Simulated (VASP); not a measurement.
Geometry relaxation, with input and output: SnSe (part 1 of 2)

The run: geometry relaxation of SnSe (Fm-3m, 2 atoms in the cell). Method and program: Kohn-Sham DFT of a periodic cell, r2SCAN with rVV10, VASP PAW PBE potentials, recommended, no spin polarisation (VASP 6.6.1).

The structure derives from an entry of the Crystallography Open Database.

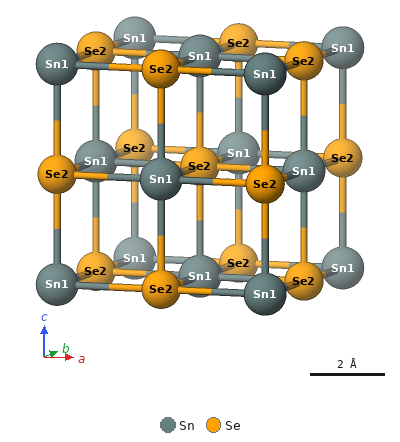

Figure 1. The input geometry (ball-and-stick view of the cell 4 times as large as that of the calculation, set on its symmetry axes, seen slightly off an axis; atoms are numbered from 1 in the order of the input).

**INCAR**
```
SYSTEM = SnSe
  ALGO = Normal
  BPARAM = 11.95
  CPARAM = 0.0093
  EDIFF = 1E-6
  EDIFFG = -0.01
  ENCUT = 600
  IBRION = 2
  ISIF = 3
  ISMEAR = 0
  IVDW_NL = 2
  LASPH = .TRUE.
  LCHARG = .FALSE.
  LMIXTAU = .TRUE.
  LREAL = .FALSE.
  LUSE_VDW = .TRUE.
  LWAVE = .FALSE.
  METAGGA = R2SCAN
  NELM = 60
  NSW = 40
  PREC = Accurate
  SIGMA = 0.02
```

**KPOINTS**
```
k-points
0
G
  10 10 10
  0 0 0
```

**POSCAR**
```
SnSe
1.0
    0.0000000000      3.0100000000      3.0100000000
    3.0100000000      0.0000000000      3.0100000000
    3.0100000000      3.0100000000      0.0000000000
Sn Se
1 1
Direct
    0.0000000000      0.0000000000      0.0000000000
    0.5000000000      0.5000000000      0.5000000000
```

Launch command:
```bash
cat potpaw_PBE.64/Sn_d/POTCAR potpaw_PBE.64/Se/POTCAR > POTCAR
mpirun -np 1 vasp_std > vasp.out
```

**OSZICAR**
```
N       E                     dE             d eps       ncg     rms          rms(c)
DAV:   1     0.107215203202E+03    0.10722E+03   -0.11040E+04  1322   0.196E+03
DAV:   2    -0.295171079786E+02   -0.13673E+03   -0.13389E+03  1402   0.426E+02
DAV:   3    -0.424977952922E+02   -0.12981E+02   -0.12842E+02  1706   0.112E+02
DAV:   4    -0.428255622245E+02   -0.32777E+00   -0.32760E+00  1394   0.199E+01
DAV:   5    -0.428363576610E+02   -0.10795E-01   -0.10795E-01  1918   0.350E+00    0.359E+00
DAV:   6    -0.393093642731E+02    0.35270E+01   -0.13429E+00  1568   0.183E+01    0.252E+00
DAV:   7    -0.392382434953E+02    0.71121E-01   -0.53414E-01  1334   0.862E+00    0.976E-01
DAV:   8    -0.393177818187E+02   -0.79538E-01   -0.46656E-01  1316   0.620E+00    0.528E-01
DAV:   9    -0.393533953068E+02   -0.35613E-01   -0.24913E-02  1352   0.146E+00    0.404E-01
DAV:  10    -0.393715240827E+02   -0.18129E-01   -0.34228E-02  1340   0.159E+00    0.927E-02
DAV:  11    -0.393710188067E+02    0.50528E-03   -0.10290E-02  1316   0.108E+00    0.783E-02
DAV:  12    -0.393734232897E+02   -0.24045E-02   -0.38730E-03  1316   0.633E-01    0.443E-02
DAV:  13    -0.393721660367E+02    0.12573E-02   -0.88952E-04  1424   0.387E-01    0.443E-02
DAV:  14    -0.393737077988E+02   -0.15418E-02   -0.10105E-03  1322   0.362E-01    0.920E-03
DAV:  15    -0.393737424058E+02   -0.34607E-04   -0.70664E-05  1502   0.102E-01    0.355E-03
DAV:  16    -0.393737413464E+02    0.10593E-05   -0.66836E-06  1358   0.352E-02    0.264E-03
DAV:  17    -0.393737434248E+02   -0.20783E-05   -0.88747E-07  1036   0.138E-02    0.269E-03
DAV:  18    -0.393737444407E+02   -0.10159E-05   -0.59902E-07   772   0.943E-03    0.101E-03
DAV:  19    -0.393737445985E+02   -0.15785E-06   -0.32480E-07   682   0.658E-03
   1 F= -.39373745E+02 E0= -.39373745E+02  d E =-.393737E+02
       N       E                     dE             d eps       ncg     rms          rms(c)
DAV:   1    -0.394341345552E+02   -0.60390E-01   -0.13786E+00  1610   0.194E+01    0.140E+00
DAV:   2    -0.393857051793E+02    0.48429E-01   -0.90909E-02  1598   0.507E+00    0.609E-01
DAV:   3    -0.393749672470E+02    0.10738E-01   -0.32596E-02  1690   0.313E+00    0.114E-01
DAV:   4    -0.393753273809E+02   -0.36013E-03   -0.28742E-03  1316   0.627E-01    0.723E-02
DAV:   5    -0.393753423730E+02   -0.14992E-04   -0.83884E-04  1328   0.355E-01    0.341E-02
DAV:   6    -0.393751254862E+02    0.21689E-03   -0.11862E-03  1316   0.357E-01    0.269E-02
DAV:   7    -0.393754627241E+02   -0.33724E-03   -0.20885E-04  1328   0.153E-01    0.105E-02
DAV:   8    -0.393754637221E+02   -0.99801E-06   -0.66151E-06  1492   0.288E-02
   2 F= -.39375464E+02 E0= -.39375464E+02  d E =-.171912E-02
       N       E                     dE             d eps       ncg     rms          rms(c)
DAV:   1    -0.393792473640E+02   -0.37846E-02   -0.85606E-02  1610   0.497E+00    0.343E-01
DAV:   2    -0.393763416208E+02    0.29057E-02   -0.54978E-03  1598   0.123E+00    0.150E-01
DAV:   3    -0.393756847795E+02    0.65684E-03   -0.20032E-03  1698   0.771E-01    0.264E-02
DAV:   4    -0.393756992225E+02   -0.14443E-04   -0.16027E-04  1316   0.146E-01    0.171E-02
DAV:   5    -0.393756941171E+02    0.51054E-05   -0.43263E-05  1328   0.811E-02    0.797E-03
DAV:   6    -0.393756767609E+02    0.17356E-04   -0.76762E-05  1316   0.896E-02    0.666E-03
DAV:   7    -0.393756984626E+02   -0.21702E-04   -0.17778E-05  1328   0.432E-02    0.229E-03
DAV:   8    -0.393756984404E+02    0.22203E-07   -0.35953E-07   670   0.709E-03
   3 F= -.39375698E+02 E0= -.39375698E+02  d E =-.195384E-02
```

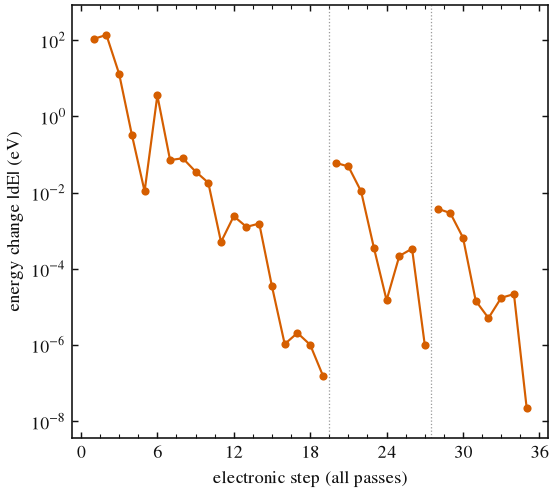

Figure 2. Convergence of the self-consistent field: energy change |dE| against the electronic step. Each stretch between dotted lines is the SCF of one geometry step of a relaxation. The 3 ionic steps take 8 to 19 electronic steps each. The density is held fixed in the first few steps, and dE rises again when its update begins.

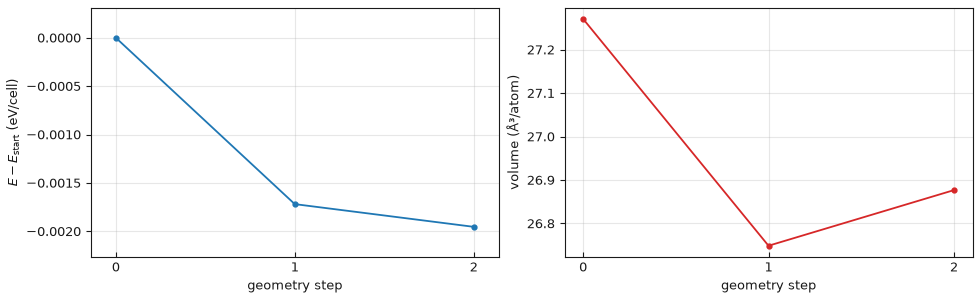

Figure 3. Progress of the relaxation, step by step (steps are counted from 0). After 2 geometry steps the energy has fallen by 2.0 meV per cell of the calculation. All forces vanish by symmetry, so only the cell relaxes. The atoms keep their places relative to the cell (all moves are under 0.005 Å). Cell: a = b = c 6.020 → 5.991 Å (−0.5 %). Volume −1.4 %. Distances before and after: Sn1–Se2 3.010 → 2.995 Å. The space group stays Fm-3m (No. 225). (Atoms are counted from 1 in the order of the input.)

**Parts of OUTCAR**
```
SYSTEM = SnSe
   BPARAM = 11.95
   EDIFF = 1E-6
   EDIFFG = -0.01
   ENCUT = 600
   IBRION = 2
   ISIF = 3
   ISMEAR = 0
   IVDW_NL = 2
   LASPH = .TRUE.
   LREAL = .FALSE.
   METAGGA = R2SCAN
   NELM = 60
   NSW = 40
   PREC = Accurate

 ion  position               nearest neighbor table
   1  0.000  0.000  0.000-   2 3.01   2 3.01   2 3.01   2 3.01   2 3.01   2 3.01
   2  0.500  0.500  0.500-   1 3.01   1 3.01   1 3.01   1 3.01   1 3.01   1 3.01

  LATTYP: Found a face centered cubic cell.
 ALAT       =     6.0200000000

  Lattice vectors:

 A1 = (   0.0000000000,   3.0100000000,   3.0100000000)
 A2 = (   3.0100000000,   0.0000000000,   3.0100000000)
 A3 = (   3.0100000000,   3.0100000000,   0.0000000000)

Analysis of symmetry for initial positions (statically):
=====================================================================
 Subroutine PRICEL returns:
 Original cell was already a primitive cell.

 Routine SETGRP: Setting up the symmetry group for a
 face centered cubic supercell.

 Subroutine GETGRP returns: Found 48 space group operations
 (whereof 48 operations were pure point group operations)
 out of a pool of 48 trial point group operations.

The static configuration has the point symmetry O_h .

Analysis of symmetry for dynamics (positions and initial velocities):
=====================================================================
 Subroutine PRICEL returns:
 Original cell was already a primitive cell.

 Routine SETGRP: Setting up the symmetry group for a
 face centered cubic supercell.

 Subroutine GETGRP returns: Found 48 space group operations
 (whereof 48 operations were pure point group operations)
 out of a pool of 48 trial point group operations.

The dynamic configuration has the point symmetry O_h .

 Subroutine INISYM returns: Found 48 space group operations
 (whereof 48 operations are pure point group operations),
 and found     1 'primitive' translations

----------------------------------------------------------------------------------------

                                     Primitive cell

  volume of cell :      54.5418

  direct lattice vectors                    reciprocal lattice vectors
     0.000000000  3.010000000  3.010000000    -0.166112957  0.166112957  0.166112957
     3.010000000  0.000000000  3.010000000     0.166112957 -0.166112957  0.166112957
     3.010000000  3.010000000  0.000000000     0.166112957  0.166112957 -0.166112957

  length of vectors
     4.256782823  4.256782823  4.256782823     0.287716081  0.287716081  0.287716081

  position of ions in fractional coordinates (direct lattice)
     0.000000000  0.000000000  0.000000000
     0.500000000  0.500000000  0.500000000

  ion indices of the primitive-cell ions
   primitive index   ion index
                 1           1
                 2           2

----------------------------------------------------------------------------------------

 KPOINTS: k-points

Automatic generation of k-mesh.
 Grid dimensions read from file:
 generate k-points for:   10   10   10

 Generating k-lattice:

  Cartesian coordinates                     Fractional coordinates (reciprocal lattice)
    -0.016611296  0.016611296  0.016611296     0.100000000  0.000000000  0.000000000
     0.016611296 -0.016611296  0.016611296     0.000000000  0.100000000  0.000000000
     0.016611296  0.016611296 -0.016611296     0.000000000  0.000000000  0.100000000

  Length of vectors
     0.028771608  0.028771608  0.028771608

  Shift w.r.t. Gamma in fractional coordinates (k-lattice)
     0.000000000  0.000000000  0.000000000

 Subroutine IBZKPT returns following result:
 ===========================================

 Found     47 irreducible k-points:

 Following reciprocal coordinates:
            Coordinates               Weight
  0.000000  0.000000  0.000000      1.000000
  0.100000  0.000000  0.000000      8.000000
  0.200000  0.000000  0.000000      8.000000
  0.300000  0.000000  0.000000      8.000000
  0.400000  0.000000  0.000000      8.000000
  0.500000  0.000000  0.000000      4.000000
  0.100000  0.100000  0.000000      6.000000
  0.200000  0.100000  0.000000     24.000000
  0.300000  0.100000  0.000000     24.000000
  0.400000  0.100000  0.000000     24.000000
  0.500000  0.100000  0.000000     24.000000
 -0.400000  0.100000  0.000000     24.000000
 -0.300000  0.100000  0.000000     24.000000
 -0.200000  0.100000  0.000000     24.000000
 -0.100000  0.100000  0.000000     12.000000
  0.200000  0.200000  0.000000      6.000000
  0.300000  0.200000  0.000000     24.000000
  0.400000  0.200000  0.000000     24.000000
  0.500000  0.200000  0.000000     24.000000
 -0.400000  0.200000  0.000000     24.000000
 -0.300000  0.200000  0.000000     24.000000
 -0.200000  0.200000  0.000000     12.000000
  0.300000  0.300000  0.000000      6.000000
  0.400000  0.300000  0.000000     24.000000
 [... further k-points ...]
   k-points           NKPTS =     47   k-points in BZ     NKDIM =     47   number of bands    NBANDS=     14
   number of dos      NEDOS =    301   number of ions     NIONS =      2
   total plane-waves  NPLWV =  46656
   dimension x,y,z NGX =    36 NGY =   36 NGZ =   36
   dimension x,y,z NGXF=    72 NGYF=   72 NGZF=   72
   ions per type =               1   1
   NGX,Y,Z   is equivalent  to a cutoff of  14.06, 14.06, 14.06 a.u.
   NGXF,Y,Z  is equivalent  to a cutoff of  28.12, 28.12, 28.12 a.u.
 SYSTEM =  SnSe
   PREC   = accura    normal or accurate (medium, high low for compatibility)
   ISTART =      0    job   : 0-new  1-cont  2-samecut
   ICHARG =      2    charge: 1-file 2-atom 10-const
   ISPIN  =      1    spin polarized calculation?
   LNONCOLLINEAR =      F non collinear calculations
   LSORBIT =      F    spin-orbit coupling
   LASPH  =      T    aspherical Exc in radial PAW
   ENCUT  =  600.0 eV  44.10 Ry    6.64 a.u.   8.50  8.50  8.50*2*pi/ulx,y,z
   NELM   =     60;   NELMIN=  2; NELMDL= -5     # of ELM steps
   EDIFF  = 0.1E-05   stopping-criterion for ELM
   LREAL  =      F    real-space projection
   EDIFFG = -.1E-01   stopping-criterion for IOM
   NSW    =     40    number of steps for IOM
   IBRION =      2    ionic relax: 0-MD 1-quasi-New 2-CG
   NFREE  =      1    steps in history (QN), initial steepest desc. (CG)
   ISIF   =      3    stress and relaxation
   ISYM   =      2    0-nonsym 1-usesym 2-fastsym
   POTIM  = 0.5000    time-step for ionic-motion
   TEBEG  =    0.0;   TEEND  =   0.0 temperature during run
   PSTRESS=    0.0 pullay stress
   NELECT =      20.0000    total number of electrons
   NUPDOWN=      -1.0000    fix difference up-down
   EMIN   =  10.00;   EMAX   =-10.00  energy-range for DOS
   EFERMI =   0.00;   METHOD = LEGACY
   ISMEAR =     0;   SIGMA  =   0.02  broadening in eV -4-tet -1-fermi 0-gaus
   EFERMI_NEDOS =   21; number of points for ismear=-14 and -15
   IALGO  =     38    algorithm
   IMIX   =      4    mixing-type and parameters
     AMIX     =   0.40;   BMIX     =  1.00
     AMIX_MAG =   1.60;   BMIX_MAG =  1.00
  volume/ion in A,a.u.               =      27.27       184.03
  Fermi-wavevector in a.u.,A,eV,Ry     =   1.171768  2.214321 18.681350  1.373040
  Thomas-Fermi vector in A             =   2.308207
   LORBIT       =      0    0 simple, 1 ext, 2 COOP (PROOUT), +10 PAW based schemes
   METAGGA = R2SCAN    functional components
   LHFCALC =     F    Hartree Fock is set to
   AEXX    =    0.0000 exact exchange contribution
   IVDW_NL    =     2    kernel type
   BPARAM     =11.9500
   IVDW    =     0    specifies the selected vdW correction
   LEPSILON=     F    determine dielectric tensor
   LRPA    =     F    only Hartree local field effects (RPA)
 conjugate gradient relaxation of ions
 non-spin polarized calculation
```

Time and hardware: the VASP run behind this (2 atoms in its input) took 4.8 min on one MPI rank of Intel Xeon 6975P-C (Granite Rapids). The host was shared, so the time is rough.
